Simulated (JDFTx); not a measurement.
# Run report: HfO$_{2}$, wannier calculation

HfO$_{2}$ (Fm-3m, 3 atoms in the cell), computed with Kohn-Sham DFT of a periodic cell, PBE, PseudoDojo-SR-PBE-0.5-standard, no spin polarisation (JDFTx 1.7.0 (patched build)).

The structure derives from an entry of the Crystallography Open Database.

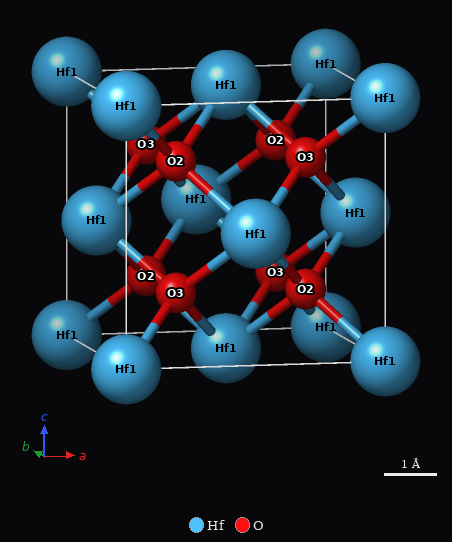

The structure (ball-and-stick view of the cell 4 times as large as that of the calculation, set on its symmetry axes, seen slightly off an axis; atoms are numbered from 1 in the order of the input). Near neighbours in the crystal (not all of them lie inside the picture): Hf has 8 O at 2.21 Å; O has 4 Hf at 2.21 Å.

The input:
```
lattice \
    0.0000000000     4.8329745637     4.8329745637 \
    4.8329745637     0.0000000000     4.8329745637 \
    4.8329745637     4.8329745637     0.0000000000
coords-type Lattice
ion Hf     0.0000000000     0.0000000000     0.0000000000 1
ion O      0.7500000000     0.7500000000     0.7500000000 1
ion O      0.2500000000     0.2500000000     0.2500000000 1

ion-species pseudo/Hf.upf
ion-species pseudo/O.upf
elec-cutoff 42 336
elec-ex-corr gga-PBE
kpoint-folding 4 4 4
elec-smearing Fermi 0.0018374661
elec-n-bands 18
forces-output-coords Cartesian

wannier-initial-state run.$VAR
wannier-dump-name wannier.$VAR
wannier localizationMeasure FiniteDifference bStart 4 saveWfnsRealSpace no
wannier-minimize nIterations 1000 energyDiffThreshold 1e-6
wannier-center Gaussian 0.7938 0.8216 0.7881 1.2
wannier-center Gaussian 0.2428 0.3200 0.2671 1.2
wannier-center Gaussian 0.5987 0.7699 0.8068 1.2
wannier-center Gaussian 0.1468 0.2844 0.2691 1.2
wannier-center Gaussian 0.8016 0.5420 0.8174 1.2
wannier-center Gaussian 0.2878 0.1548 0.2808 1.2
wannier-center Gaussian 0.7507 0.8332 0.5722 1.2
wannier-center Gaussian 0.3301 0.3293 0.0722 1.2
```

Run as:
```bash
wannier -c 1 -i wannier.in -o wannier.out
```

Output:
```
*************** JDFTx 1.7.0 (patched build) ***************

Input parsed successfully to the following command list (including defaults):
[... the input with its defaults ...]

---------- Setting up symmetries ----------

Found 48 point-group symmetries of the bravais lattice
Found 48 space-group symmetries with basis
Applied RMS atom displacement 0 bohrs to make symmetries exact.

---------- Initializing the Grid ----------
R =
[            0      4.83297      4.83297  ]
[      4.83297            0      4.83297  ]
[      4.83297      4.83297            0  ]
unit cell volume = 225.774
G =
[  -0.650033   0.650033   0.650033  ]
[   0.650033  -0.650033   0.650033  ]
[   0.650033   0.650033  -0.650033  ]
Minimum fftbox size, Smin = [  60  60  60  ]
Chosen fftbox size, S = [  60  60  60  ]

---------- Initializing tighter grid for wavefunction operations ----------
R =
[            0      4.83297      4.83297  ]
[      4.83297            0      4.83297  ]
[      4.83297      4.83297            0  ]
unit cell volume = 225.774
G =
[  -0.650033   0.650033   0.650033  ]
[   0.650033  -0.650033   0.650033  ]
[   0.650033   0.650033  -0.650033  ]
Minimum fftbox size, Smin = [  40  40  40  ]
Chosen fftbox size, S = [  40  40  40  ]

---------- Exchange Correlation functional ----------
Initalized PBE GGA exchange.
Initalized PBE GGA correlation.

---------- Setting up pseudopotentials ----------
Width of ionic core gaussian charges (only for fluid interactions / plotting) set to 0

Reading pseudopotential file 'pseudo/Hf.upf':
  'Hf' pseudopotential, 'PBE' functional
  Generated using ONCVPSP code by D. R. Hamann
  12 valence electrons, 4 orbitals, 8 projectors, 1001 radial grid points, with lMax = 3
    5S    l: 0   occupation:  2.0   eigenvalue: -2.462799
    5P    l: 1   occupation:  6.0   eigenvalue: -1.307320
    5D    l: 2   occupation:  2.0   eigenvalue: -0.098817
    6S    l: 0   occupation:  2.0   eigenvalue: -0.187732
  Core radius for overlap checks: 2.38 bohrs.

Reading pseudopotential file 'pseudo/O.upf':
  'O' pseudopotential, 'PBE' functional
  Generated using ONCVPSP code by D. R. Hamann
  6 valence electrons, 2 orbitals, 5 projectors, 936 radial grid points, with lMax = 2
    2S    l: 0   occupation:  2.0   eigenvalue: -0.880572
    2P    l: 1   occupation:  4.0   eigenvalue: -0.331869
  Core radius for overlap checks: 1.39 bohrs.

Initialized 2 species with 3 total atoms.

Folded 1 k-points by 4x4x4 to 64 k-points.

---------- Setting up k-points, bands, fillings ----------
Reduced to 8 k-points under symmetry.
Computing the number of bands and number of electrons
Reading initial fillings from 'run.fillings'.
nElectrons:  24.000000   nBands: 18   nStates: 8

----- Setting up reduced wavefunction bases (one per k-point) -----
average nbasis = 2938.953 , ideal nbasis = 2935.225

---------- Setting up ewald sum ----------
Optimum gaussian width for ewald sums = 2.051618 bohr.
Real space sum over 1331 unit cells with max indices [  5  5  5  ]
Reciprocal space sum over 3375 terms with max indices [  7  7  7  ]

---------- Allocating electronic variables ----------
Reading eigenvalues from 'run.eigenvals'.
Initializing wave functions:  reading from 'run.wfns'

----- Initializing Supercell corresponding to k-point mesh -----
Lattice vector linear combinations in supercell:
[   4   0   0  ]
[   0   4   0  ]
[   0   0   4  ]
Supercell lattice vectors:
[  0  19.3319  19.3319  ]
[  19.3319  0  19.3319  ]
[  19.3319  19.3319  0  ]

---------- Initializing Wannier Function solver ----------

---------- Initializing supercell grid for Wannier functions ----------
Setting up finite difference formula on k-mesh ... found a 8 neighbour formula.
nbasis = 4015 for k = [   0.000   0.000   0.000  ]

Computing initial overlaps ... done.
WannierMinimize: Iter:   0  Omega:  2.501373949482300e+01  |grad|_K:  1.127e+00
WannierMinimize: Iter:   1  Omega:  2.447911124786798e+01  |grad|_K:  6.250e-01  alpha:  1.000e+00  linmin:  2.880e-01
WannierMinimize: Iter:   2  Omega:  2.437690645530042e+01  |grad|_K:  3.395e-01  alpha:  1.000e+00  linmin:  1.073e-01
WannierMinimize: Iter:   3  Omega:  2.435034570465467e+01  |grad|_K:  1.631e-01  alpha:  1.000e+00  linmin: -4.179e-01
WannierMinimize: Iter:   4  Omega:  2.433872008029676e+01  |grad|_K:  1.007e-01  alpha:  1.000e+00  linmin: -4.880e-01
WannierMinimize: Iter:   5  Omega:  2.433182406889427e+01  |grad|_K:  1.027e-01  alpha:  1.000e+00  linmin: -1.520e-01
WannierMinimize: Iter:   6  Omega:  2.432717709115894e+01  |grad|_K:  1.313e-01  alpha:  1.000e+00  linmin:  5.347e-02
WannierMinimize: Iter:   7  Omega:  2.432235580007439e+01  |grad|_K:  9.284e-02  alpha:  1.000e+00  linmin: -5.058e-01
WannierMinimize: Iter:   8  Omega:  2.431226575898432e+01  |grad|_K:  1.122e-01  alpha:  1.000e+00  linmin: -1.638e-01
WannierMinimize: Iter:   9  Omega:  2.430144358682036e+01  |grad|_K:  1.553e-01  alpha:  1.000e+00  linmin: -1.604e-01
[... 67 further cycles ...]
WannierMinimize: Iter:  77  Omega:  2.353903616343551e+01  |grad|_K:  5.824e-03  alpha:  1.000e+00  linmin:  8.265e-02
WannierMinimize: Iter:  78  Omega:  2.353903082496470e+01  |grad|_K:  2.836e-03  alpha:  1.000e+00  linmin: -4.332e-01
WannierMinimize: Iter:  79  Omega:  2.353902743006676e+01  |grad|_K:  1.889e-03  alpha:  1.000e+00  linmin: -1.909e-01
WannierMinimize: Iter:  80  Omega:  2.353902509063773e+01  |grad|_K:  1.931e-03  alpha:  1.000e+00  linmin: -2.888e-01
WannierMinimize: Iter:  81  Omega:  2.353902213182647e+01  |grad|_K:  4.854e-03  alpha:  1.000e+00  linmin:  6.877e-02
WannierMinimize: Iter:  82  Omega:  2.353901800989266e+01  |grad|_K:  2.029e-03  alpha:  1.000e+00  linmin: -6.184e-02
WannierMinimize: Iter:  83  Omega:  2.353901627912073e+01  |grad|_K:  1.698e-03  alpha:  1.000e+00  linmin: -3.384e-01
WannierMinimize: Iter:  84  Omega:  2.353901340172267e+01  |grad|_K:  2.031e-03  alpha:  1.000e+00  linmin: -5.196e-02
WannierMinimize: Iter:  85  Omega:  2.353901244859137e+01  |grad|_K:  1.798e-03  alpha:  3.785e-01  linmin: -3.277e-09
WannierMinimize: Iter:  86  Omega:  2.353901175368997e+01  |grad|_K:  9.619e-04  alpha:  1.000e+00  linmin: -1.999e-01
WannierMinimize: Converged (|Delta Omega|<1.000000e-06 for 2 iters).

Optimum spread:
	Omega:  2.353901175368997e+01
	OmegaI: 2.063360502240534e+01

Centers in lattice coords:
	[ 0.795096 0.795087 0.795168 ] spread: 2.9426 bohr^2
	[ 0.204919 0.385344 0.204676 ] spread: 2.94278 bohr^2
	[ 0.61463 0.795124 0.795105 ] spread: 2.94222 bohr^2
	[ 0.204914 0.204726 0.205005 ] spread: 2.94256 bohr^2
	[ 0.795118 0.614643 0.795104 ] spread: 2.94252 bohr^2
	[ 0.204787 0.205087 0.385379 ] spread: 2.94211 bohr^2
	[ 0.795157 0.795145 0.614623 ] spread: 2.94211 bohr^2
	[ 0.385379 0.204844 0.20494 ] spread: 2.94211 bohr^2
Dumping 'wannier.mlwfH' ... done. Relative discarded imaginary part: 4.647649e-06
Done!
```

Summary:

```json
{"quantity": "outcome", "value": "converged"}
{"quantity": "space group (tolerance 0.01 Å)", "value": "Fm-3m (225)"}
{"quantity": "hardware", "value": "1 thread of Intel Xeon @ 2.50GHz (Skylake/Cascade Lake), 12 GiB of memory available, shared host"}
{"quantity": "wall time", "value": "2.9 s"}
{"quantity": "peak memory", "value": "0.07 GiB"}
```

Notes:

Points of doubt noted for this run: coarse mesh; may be a local minimum. Spin–orbit coupling is left out, which matters for Hf. The k-point mesh may be coarse for a cell of this size, so the results may not be converged.
